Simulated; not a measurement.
Consider TbSF.

```yaml
crystal:
  lattice:
    - [3.86306, 0.00000, 0.00000]
    - [0.00000, 3.86306, 0.00000]
    - [0.00000, 0.00000, 6.93347]
  atoms:
    - { symbol: S, position: [0.50000, 0.00000, 0.64496] }
    - { symbol: S, position: [0.00001, 0.50000, 0.35594] }
    - { symbol: F, position: [0.00000, 0.00000, 0.00045] }
    - { symbol: F, position: [0.50000, 0.50000, 0.00045] }
    - { symbol: Tb, position: [0.50002, 0.99998, 0.23110] }
    - { symbol: Tb, position: [0.99999, 0.50000, 0.76979] }
```

Space group P4/nmm; the SCF solution may not be the lowest one; Hubbard U of 6.31 eV on Tb f only; spin-polarised.

Method: DFT, PAW plane waves, PBE+U.

Q: What will maps of the valence pseudo-density, electron localisation function and spin density show?

A: Tb–F (2.51 Å): ρ is about 0.25 e/Å³ halfway; the ELF is about 0.05 at the midpoint; no shared electron pair shows on this line.
Tb–S (2.87 Å): ρ is about 0.26 e/Å³ halfway; the ELF peaks at about 0.90 in the valence shell of S, 0.8 Å from its nucleus, and is about 0.30 at the midpoint.
The spin density sits on Tb: +6.0 μB (×2) in one cell of 6 atoms, with smaller moments on S (up to −0.05 μB): parallel moments (a ferromagnetic arrangement) in this solution. The cell of the calculation (6 atoms) carries 12.0 μB of net spin moment.
Bader's partition of the density gives S −1.23, F −0.82 and Tb +2.05 e.

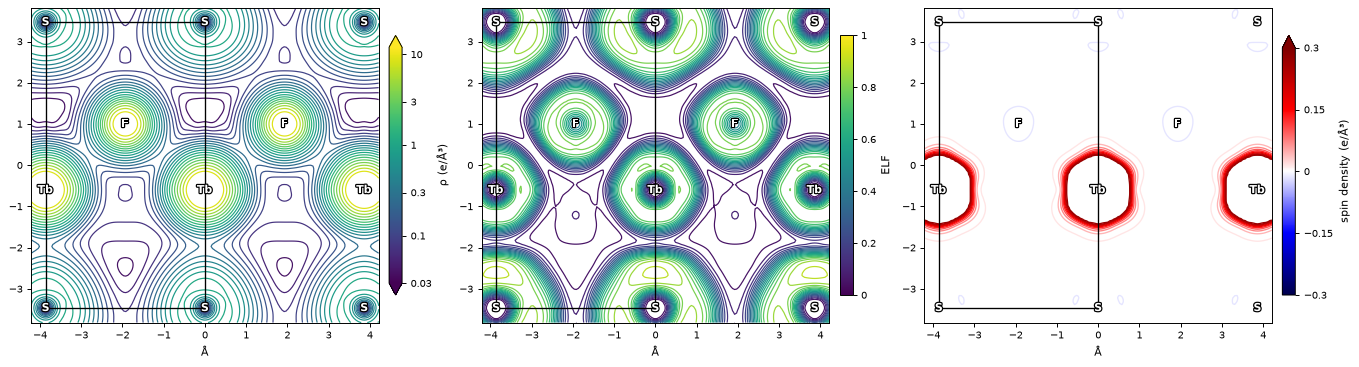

Computed valence pseudo-density, electron localisation function and spin density on the (100) plane of the conventional cell, in this order. 

Core electrons are frozen (PAW), and the valence fields are smoothed inside the atomic spheres.

Run time: the run behind this (6 atoms in its input) took 2.1 min on 2 threads of Intel Xeon 6975P-C (Granite Rapids). Launch command: `dft run input.yaml --threads 2 --pin off --max-ram 4096MiB --backend cpu --events-out ev --progress --plain --runs-dir out`. The host was shared, and the program was a development build.
